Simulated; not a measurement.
**Run report: BN, geometry relaxation (part 2 of 2)**

BN (P6₃/mmc, 4 atoms in the cell); DFT r2SCAN, scalar-relativistic, plane waves, PAW, no spin polarisation; cutoff 500 eV, 12×12×4 k-mesh, Gaussian smearing of 0.02 eV. The structure derives from an entry of the Crystallography Open Database.

Geometry of the input (Å; fractional positions):
```
2.5040  0.0000  0.0000
-1.2520  2.1685  0.0000
0.0000  0.0000  6.6612
B  0.3333  0.6667  0.2500
B  0.6667  0.3333  0.7500
N  0.3333  0.6667  0.7500
N  0.6667  0.3333  0.2500
```

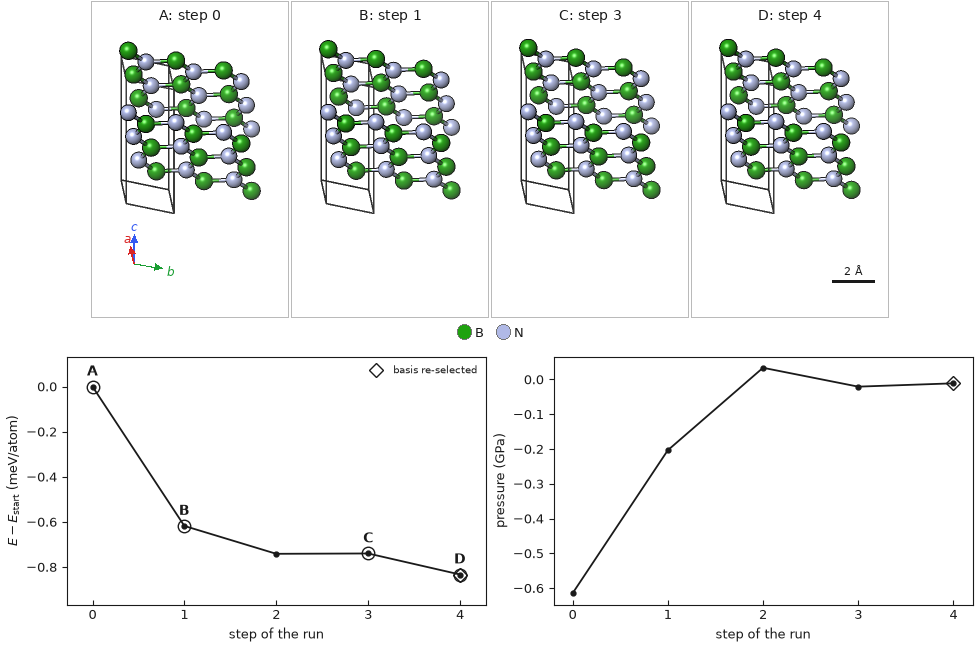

Figure 1. Frames of the relaxation (ball-and-stick view of the cell of the calculation, repeated 3 × 3 × 1, seen at an oblique angle) above the curves, on which the letters mark them (the first geometry is step 0 here and step 1 in the log).

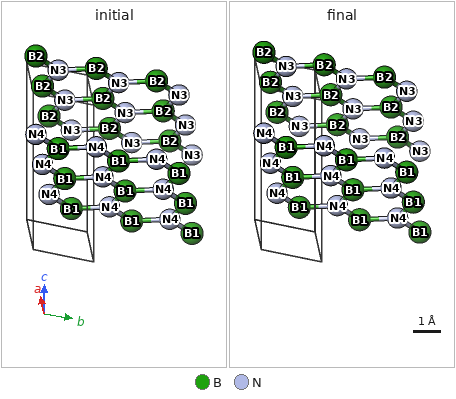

Figure 2. Before (left) and after (right) the relaxation, at one scale (ball-and-stick view of the cell of the calculation, repeated 3 × 3 × 1, seen at an oblique angle). No atom moves by more than 0.005 Å relative to the cell. Cell: a = b 2.504 → 2.501 Å (−0.1 %), c 6.661 → 6.874 Å (+3.2 %). Volume +2.9 %. The space group stays P6_3/mmc (No. 194). Over 3 geometry steps the energy falls by 0.7 meV per atom. All forces vanish by symmetry, so only the cell relaxes. The pressure goes from −0.61 to −0.01 GPa. A last SCF at the same geometry on a re-selected plane-wave basis shifts the energy by −0.1 meV per atom. (Atoms are counted from 1 in the order of the input.)

```
basis re-selected at this cell: Δ(F+E_penalty+E_count) = -3.732e-4 eV, ΔP = +0.010 GPa vs the last step (what re-selecting the basis moved, of the pressure what is left beyond the Pulay correction that the steps carried, after the strain that the cell walked since its last selection, with what the two solves' SCF thresholds leave and, on support functions, any second-order correction that the steps lacked; it is no measure of the basis error at this ecutwfc). The dense FFT grid was sized anew with the basis: this SCF ran on 20×20×54 points, the steps before it on 20×20×50, so part of this shift can come from that change (see relax.cell in the input reference). This SCF's stress stands 3.60e-2 GPa from its target on what of the cell is left free (relax.cell.stress_tol is 5.00e-2 GPa) and its largest allowed force component is 7.22e-16 eV/Å (relax.f_tol is 5.00e-3 eV/Å): within both
SCF converged after 4 iterations
Free energy (F): -1088.249245 eV
Harris-Foulkes:  -1088.249245 eV  (|F-HF|=2.28e-10)
Internal energy: -1088.249245 eV  (E = F + TS)
E sigma→0 (E₀):  -1088.249245 eV
Fermi energy:    6.581875 eV
--- Per-component energies (eV) ---
  E_band       = -53.349928
  E_kinetic    = 367.298525
  E_local      = -728.425204  (includes V_loc(G=0)·N_el)
  E_nonlocal   = 114.138937
  E_hartree    = 239.322298
  E_xc         = -182.001841
  E_vxc        = -252.427134  (∫ρ·V_xc dr)
  E_paw        = -419.679755  (= ΣΔE_a)
  E_vpaw       = -47.052386  (= ΣTr[D̂ρ^β])
  E_aug_tail   = 0.000040  (compensation charges beyond the density's cutoff)
  E_vtau       = 14.472770  (kinetic-family band-sum trace: ∫τ·v_τ [+ j·A + Jᵃ·Aᵃ] dr)
  E_ewald      = -478.806232
  E_core_change = -0.096013  (= ΣΔE_core)
  E_smearing   = -0.000000  (= −TS)
  E_closure    = -0.000000  (closes the sum)
  Σ components = -1088.249245   (vs F -1088.249245, Δ=0.00e0)
--- Forces (eV/Å), atoms counted from 1 ---
  atom   1  B     -0.00000000    -0.00000000    -0.00000000
  atom   2  B      0.00000000     0.00000000     0.00000000
  atom   3  N     -0.00000000    -0.00000000     0.00000000
  atom   4  N      0.00000000     0.00000000    -0.00000000
  max |Σ_I F_I| component: 3.70e-16 eV/Å
--- Stress (GPa, compression-positive) ---
       -0.034527       0.000000       0.000000
       -0.000000      -0.034527       0.000000
        0.000000       0.000000       0.035963
  P = ⅓ Tr σ = -0.0110 GPa (-0.110 kbar)
--- Band table (eV; the first three rows and the last of 57) ---
  k-point 0: bands = ["-14.6440", "-14.4226", "-2.1224", "-0.2834", "2.7914", "2.7914", "2.8185", "2.8185", "9.5330", "14.7403", "16.5544", "16.5544"]
  k-point 1: bands = ["-14.6128", "-14.4564", "-1.8955", "-0.6100", "2.7954", "2.7954", "2.8145", "2.8145", "10.1949", "13.7081", "16.5687", "16.5687"]
  k-point 2: bands = ["-14.5359", "-14.5359", "-1.3001", "-1.3001", "2.8050", "2.8050", "2.8050", "2.8050", "11.8274", "11.8274", "16.6036", "16.6036"]
  k-point 56: bands = ["-10.7596", "-10.7596", "-4.0171", "-4.0171", "-3.3397", "-3.3397", "4.1381", "4.1381", "9.4497", "9.4497", "16.6793", "16.6793"]
--- Relaxed structure (4 steps of the walk, 4 accepted, 1 SCFs on fresh bases) ---
  F+E_penalty+E_count = -1088.24924470 eV   max|allowed force component| = 7.216e-16 eV/Å   (the final SCF, on the basis selected at the relaxed cell)
  cell:  # Å, volume = 37.2365 Å³
    - [2.500975312486022, 2.883269757725825e-11, 0.0]
    - [-1.250487656267981, 2.165908154836204, 0.0]
    - [0.0, 0.0, 6.874161665412746]
  atoms:
    - { symbol: B, position: [0.3333333333333333, 0.6666666666666665, 0.25] }
    - { symbol: B, position: [0.6666666666666665, 0.33333333333333326, 0.75] }
    - { symbol: N, position: [0.3333333333333333, 0.6666666666666665, 0.75] }
    - { symbol: N, position: [0.6666666666666665, 0.33333333333333326, 0.25] }
```

## Trajectory as extended XYZ (Å, eV, eV/Å), 5 frames, from step=1 to step=5
```
4
Lattice="2.5040 0.0000 0.0000 -1.2520 2.1685 0.0000 0.0000 0.0000 6.6612" Properties=species:S:1:pos:R:3:forces:R:3 step=1 energy=-1088.24591 pressure_GPa=-0.61
B     0.0000    1.4457    1.6653    0.0000   0.0000   0.0000
B     1.2520    0.7228    4.9959    0.0000   0.0000   0.0000
N     0.0000    1.4457    4.9959    0.0000   0.0000   0.0000
N     1.2520    0.7228    1.6653    0.0000   0.0000   0.0000
4
Lattice="2.5020 0.0000 0.0000 -1.2510 2.1668 0.0000 0.0000 0.0000 6.7770" Properties=species:S:1:pos:R:3:forces:R:3 step=2 energy=-1088.24838 pressure_GPa=-0.20
B     0.0000    1.4445    1.6943    0.0000   0.0000   0.0000
B     1.2510    0.7223    5.0828    0.0000   0.0000   0.0000
N     0.0000    1.4445    5.0828    0.0000   0.0000   0.0000
N     1.2510    0.7223    1.6943    0.0000   0.0000   0.0000
4
Lattice="2.5008 0.0000 0.0000 -1.2504 2.1658 0.0000 0.0000 0.0000 6.8580" Properties=species:S:1:pos:R:3:forces:R:3 step=3 energy=-1088.24888 pressure_GPa=0.03
B     0.0000    1.4439    1.7145    0.0000   0.0000   0.0000
B     1.2504    0.7219    5.1435    0.0000   0.0000   0.0000
N     0.0000    1.4439    5.1435    0.0000   0.0000   0.0000
N     1.2504    0.7219    1.7145    0.0000   0.0000   0.0000
4
Lattice="2.5010 0.0000 0.0000 -1.2505 2.1659 0.0000 0.0000 0.0000 6.8742" Properties=species:S:1:pos:R:3:forces:R:3 step=4 energy=-1088.24887 pressure_GPa=-0.02
B     0.0000    1.4439    1.7185    0.0000   0.0000   0.0000
B     1.2505    0.7220    5.1556    0.0000   0.0000   0.0000
N     0.0000    1.4439    5.1556    0.0000   0.0000   0.0000
N     1.2505    0.7220    1.7185    0.0000   0.0000   0.0000
4
Lattice="2.5010 0.0000 0.0000 -1.2505 2.1659 0.0000 0.0000 0.0000 6.8742" Properties=species:S:1:pos:R:3:forces:R:3 step=5 energy=-1088.24924 pressure_GPa=-0.01
B     0.0000    1.4439    1.7185    0.0000   0.0000   0.0000
B     1.2505    0.7220    5.1556    0.0000   0.0000   0.0000
N     0.0000    1.4439    5.1556    0.0000   0.0000   0.0000
N     1.2505    0.7220    1.7185    0.0000   0.0000   0.0000
```

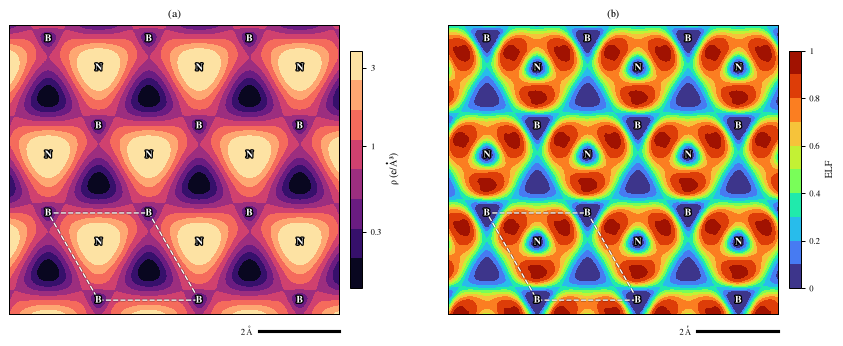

Figure 3. (a) valence pseudo-density; (b) electron localisation function on the (001) plane of the conventional cell. The section cuts through B and N sites. B–N (1.44 Å): ρ at the midpoint is about 1.8 e/Å³; the ELF peaks at about 0.95 between the atoms (a shared but strongly polarised pair). Away from the nuclei the density in this plane falls to 0.14 e/Å³ at its lowest. The fields are those of the smooth PAW valence density.

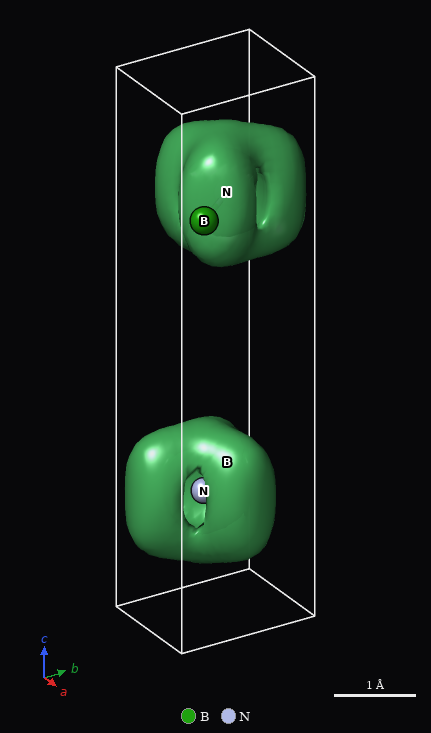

Figure 4. Isosurface of the electron localisation function at 0.75 (green), seen slightly off an axis. Only the valence region is drawn (cores and ρ < 0.01 e/Å³ removed). Sticks mark near contacts. The outline is the cell set on symmetry axes.

Time and hardware: a run of the r2SCAN cell relaxation behind this (4 atoms in its input) needed 11 s of wall time on 2 threads of virtual AMD Turin (Zen 5), with a peak memory of 0.48 GiB. Launch command: `dft run input.yaml --threads 2 --pin off --max-ram 5120MiB --backend cpu --events-out ev --progress --plain --runs-dir out`. The host was shared, so the time is rough. The program was a development build.
